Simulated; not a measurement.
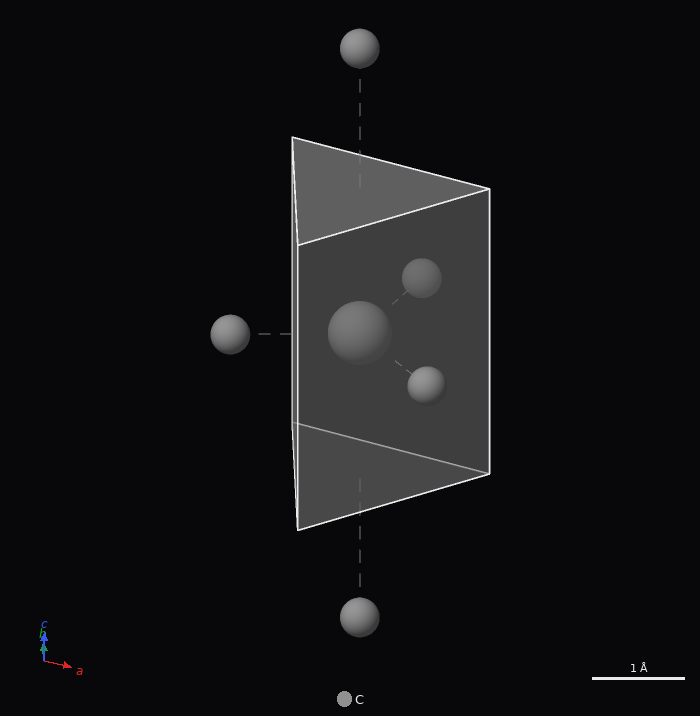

Voronoi cell (the region closer to this atom than to any other), computed from the atomic positions without radii. Central atom: C (2c) in C; faces take the colour of the neighbour behind them. The structure is the input geometry of an electronic-structure calculation and need not be at equilibrium.

C, space group P6/mmm (No. 191), a = 2.465 Å, b = 2.465 Å, c = 3.567 Å, α = 90.00°, β = 90.00°, γ = 120.00°

| site | Wyckoff | x | y | z |
| --- | --- | --- | --- | --- |
| C | 2c | 0.3333 | 0.6667 | 0.0000 |

> Which neighbours share a face with the central atom?

5 C (100 % of the solid angle).

> What is the volume of this Voronoi cell?

9.4 Å³, equal to the mean volume per atom.

> Give the Voronoi index ⟨n3,n4,n5,n6,…⟩ (numbers of faces with 3, 4, 5, 6 … edges).

5 faces, index ⟨2,3,0,0⟩: a trigonal prism.

A run of the PBE+D3(BJ) single point behind this (18 atoms in its input) took 2.2 s of wall time on 4 threads of Arm Neoverse V2, with a peak memory of 0.57 GiB. The host was shared, and the program was a development build.
